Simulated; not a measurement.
**Energy of BN along a shift of atoms along one path**

System: BN (Pmn2₁, 8 atoms in the cell).
Method: DFT PBE, scalar-relativistic, plane waves, PAW, PAW set soft_1, no spin polarisation.

The 5 runs differ only in the geometry, by a shift of atoms along one path in a fixed cell. The shift s is measured from run 3: B1 moves along the Cartesian direction (0.00, 0.00, 1.00), and B2, B3, B4, N5, N6, N7 and N8 with it in fixed proportion. The structure derives from an entry of the Crystallography Open Database.

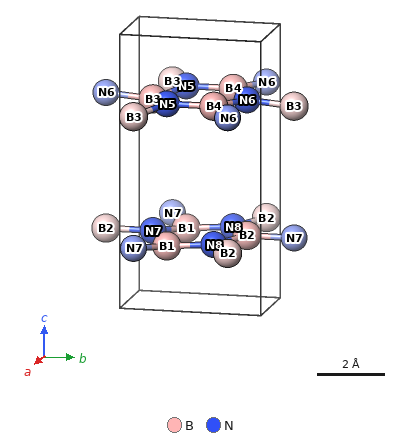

Figure 1. The structure of run 3 (ball-and-stick view of the cell of the calculation, seen slightly off an axis; neighbours outside the cell are drawn fainter; atoms are numbered from 1 in the order of the input). An atom can appear more than once, as a periodic image.

## Input of run 3
```yaml
crystal:
  lattice:
    - [2.511619352, 0.0, 0.0]
    - [0.0, 4.3502523269, 0.0]
    - [0.0, 0.0, 8.4203711562]
  atoms:
    - { symbol: B, position: [0.0, 0.3333333333, 0.2365326602] }
    - { symbol: B, position: [0.5, 0.8333333333, 0.255486694] }
    - { symbol: B, position: [0.5, 0.1666666667, 0.7365326602] }
    - { symbol: B, position: [1.0, 0.6666666667, 0.755486694] }
    - { symbol: "N", position: [0.0, 0.3333333333, 0.755524671] }
    - { symbol: "N", position: [0.5, 0.8333333333, 0.7506344481] }
    - { symbol: "N", position: [0.5, 0.1666666667, 0.255524671] }
    - { symbol: "N", position: [1.0, 0.6666666667, 0.2506344481] }
basis:
  ecutwfc: 520.0
kpoints:
  mp_grid: { grid: [10, 6, 4] }
hamiltonian:
  xc: pbe
  pseudopotentials: { kind: paw, paw: { folder: soft_1 } }
scf:
  occupations: { method: gaussian, width: 0.05 }
output:
  forces: true
  stress: true
  eigenvalues: true
```

Command:
```bash
dft run input.yaml --threads 2 --pin off --max-ram 4096MiB --backend cpu --events-out ev --progress --plain --runs-dir out
```

Run 2 differs from it as follows:
```diff
-    - { symbol: B, position: [0.0, 0.3333333333, 0.2365326602] }
-    - { symbol: B, position: [0.5, 0.8333333333, 0.255486694] }
-    - { symbol: B, position: [0.5, 0.1666666667, 0.7365326602] }
-    - { symbol: B, position: [1.0, 0.6666666667, 0.755486694] }
-    - { symbol: "N", position: [0.0, 0.3333333333, 0.755524671] }
-    - { symbol: "N", position: [0.5, 0.8333333333, 0.7506344481] }
-    - { symbol: "N", position: [0.5, 0.1666666667, 0.255524671] }
-    - { symbol: "N", position: [1.0, 0.6666666667, 0.2506344481] }
+    - { symbol: B, position: [0.0, 0.3333333333, 0.2333736545] }
+    - { symbol: B, position: [0.5, 0.8333333333, 0.2586456997] }
+    - { symbol: B, position: [0.5, 0.1666666667, 0.7333736545] }
+    - { symbol: B, position: [1.0, 0.6666666667, 0.7586456997] }
+    - { symbol: "N", position: [0.0, 0.3333333333, 0.7563397082] }
+    - { symbol: "N", position: [0.5, 0.8333333333, 0.7498194109] }
+    - { symbol: "N", position: [0.5, 0.1666666667, 0.2563397082] }
+    - { symbol: "N", position: [1.0, 0.6666666667, 0.2498194109] }
```

## Results, with one run withheld

```csv
run,shift s of B1 (Å),"free energy per atom, from the lowest run given (meV)",pressure (GPa),gap on the mesh (eV),force along the path (eV/Å)
1,−0.0532,76.04,−1.88,3.13,9.236
2,−0.0266,?,?,?,?
3,0.0000,27.20,−0.80,3.69,5.474
4,0.0532,3.01,−0.25,4.20,1.813
5,0.0798,0.00,−0.18,4.36,0.000
```

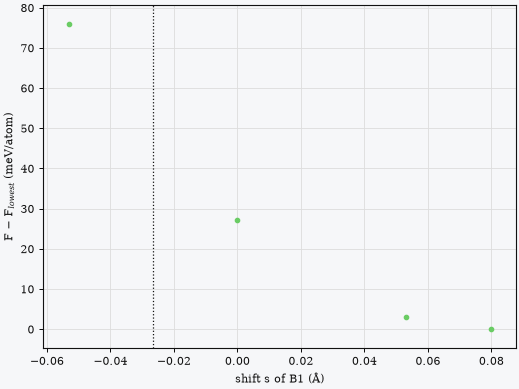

Figure 2. Free energy per atom of the runs given; the dotted line marks run 2.

What should run 2 give?

A quadratic polynomial in the coordinate, fitted to the 4 runs given, misses them by at most 0.05 meV per atom. With x = s − 0.0199, it reads F = 15.282 − 514.27 x + 4333.3 x² (meV per atom). At run 2 it gives 48.57 meV per atom, and the run itself gives 48.50. The slope of the fit gives a force −dF/ds of 7.338 eV/Å along the path (summed over the atoms that move), and the printed forces give 7.339 eV/Å. The fit has its minimum at s = 0.0792 Å. The gap on the mesh goes, without turning, from 3.13 eV in run 1 to 4.36 eV in run 5; run 2 has 3.41 eV. These are gaps of this functional on this mesh, which can miss the band edges; they aren't the measured gap.

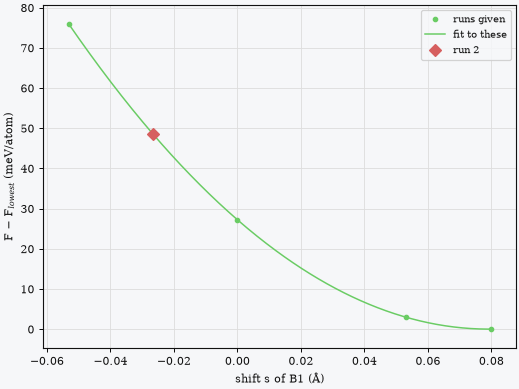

Figure 3. The fit and the withheld run.

## Output, shortened to warnings, some set-up lines, iterations and results (run 2)
```
Basis set: ecut = 520 eV, 2511 PW (Γ), exchange–correlation on 40×72×128 points (8 copies of the dense FFT grid, shifted against one another)
Symmetry: 4 space group operations
k-points: 72 of 240 (time reversal used)
Initial density: superposition of atomic densities (chi_scale 0.1, normalization cell, long waves kept (reshape's long-wave potential 0.03 eV rms))
[...]
SCF iter   1: F=—  HF=-2174.867321 eV  |F-HF|=—  |Δ(HF+E_count)|=         —  Δρ=1.28e-1  dr2=1.58e1  ethr=3.10e-3  ⟨swp⟩=6.5  Hψ=9000  notcnv=0  defer=9
SCF iter   2: F=—  HF=-2169.879086 eV  |F-HF|=—  |Δ(HF+E_count)|=    4.99e0  Δρ=6.51e-2  dr2=2.21e0  ethr=3.10e-3  ⟨swp⟩=3.5  Hψ=4848  notcnv=0  defer=261
SCF iter   3: F=—  HF=-2169.309669 eV  |F-HF|=—  |Δ(HF+E_count)|=   5.69e-1  Δρ=2.11e-2  dr2=2.41e-1  ethr=3.10e-3  ⟨swp⟩=2.0  Hψ=3330  notcnv=0  defer=125
SCF iter   4: F=—  HF=-2169.277199 eV  |F-HF|=—  |Δ(HF+E_count)|=   3.25e-2  Δρ=6.87e-3  dr2=2.20e-2  ethr=7.54e-4  ⟨swp⟩=3.2  Hψ=2911  notcnv=0  defer=125
SCF iter   5: F=—  HF=-2169.277963 eV  |F-HF|=—  |Δ(HF+E_count)|=   7.64e-4  Δρ=1.59e-3  dr2=2.19e-3  ethr=6.87e-5  ⟨swp⟩=2.8  Hψ=2921  notcnv=0  defer=127
SCF iter   6: F=—  HF=-2169.277550 eV  |F-HF|=—  |Δ(HF+E_count)|=   4.12e-4  Δρ=2.36e-4  dr2=4.18e-5  ethr=6.85e-6  ⟨swp⟩=2.1  Hψ=2376  notcnv=0  defer=55
SCF iter   7: F=—  HF=-2169.277534 eV  |F-HF|=—  |Δ(HF+E_count)|=   1.61e-5  Δρ=8.59e-5  dr2=4.04e-6  ethr=1.31e-7  ⟨swp⟩=2.0  Hψ=2602  notcnv=0  defer=55
SCF iter   8: F=—  HF=-2169.277536 eV  |F-HF|=—  |Δ(HF+E_count)|=   1.34e-6  Δρ=3.37e-5  dr2=3.31e-7  ethr=1.26e-8  ⟨swp⟩=2.1  Hψ=2386  notcnv=0  defer=55
SCF iter   9: F=-2169.277536 eV  HF=-2169.277536 eV  |F-HF|=1.62e-8  |Δ(HF+E_count)|=   3.80e-7  Δρ=6.80e-6  dr2=1.31e-8  ethr=3.13e-10  ⟨swp⟩=11.2  Hψ=8492  notcnv=0
SCF 1 converged in 9 iterations: F = -2169.277536 eV  dr2 = 1.31e-8
SCF converged after 9 iterations
Free energy (F): -2169.277536 eV
Harris-Foulkes:  -2169.277536 eV  (|F-HF|=1.62e-8)
Internal energy: -2169.277536 eV  (E = F + TS)
E sigma→0 (E₀):  -2169.277536 eV
Fermi energy:    4.251226 eV
--- Per-component energies (eV) ---
  E_band       = -145.609835
  E_kinetic    = 721.226500
  E_local      = -1857.892847  (includes V_loc(G=0)·N_el)
  E_nonlocal   = 172.229066
  E_hartree    = 682.754618
  E_xc         = -366.667207
  E_vxc        = -452.070653  (∫ρ·V_xc dr)
  E_paw        = -827.668525  (= ΣΔE_a)
  E_vpaw       = -94.610864  (= ΣTr[D̂ρ^β])
  E_aug_tail   = -0.000109  (compensation charges beyond the density's cutoff)
  E_ewald      = -693.259033
  E_smearing   = -0.000000  (= −TS)
  E_closure    = 0.000000  (closes the sum)
  Σ components = -2169.277536   (vs F -2169.277536, Δ=0.00e0)
--- Forces (eV/Å), atoms counted from 1 ---
  atom   1  B      0.00000000    -0.18406871     2.50580532
  atom   2  B      0.00000000    -0.07437559    -0.86532801
  atom   3  B      0.00000000     0.18406871     2.50580532
  atom   4  B      0.00000000     0.07437559    -0.86532801
  atom   5  N      0.00000000    -0.29274247    -1.39880399
  atom   6  N      0.00000000     0.04012456    -0.24158077
  atom   7  N      0.00000000     0.29274247    -1.39880399
  atom   8  N      0.00000000    -0.04012456    -0.24158077
  max |Σ_I F_I| component: 1.85e-4 eV/Å
--- Stress (GPa, compression-positive) ---
       -0.994045       0.000000      -0.000000
        0.000000      -1.091813      -0.000000
       -0.000000      -0.000000      -1.746240
  P = ⅓ Tr σ = -1.2774 GPa (-12.774 kbar)
```

Timing: 5 timed runs behind this (PBE single point; inputs of 8 atoms) needed 17 to 19 s of wall time each (median 19 s), on 2 threads of Arm Neoverse N1. The hosts were shared, so the times are rough. The program was a development build.
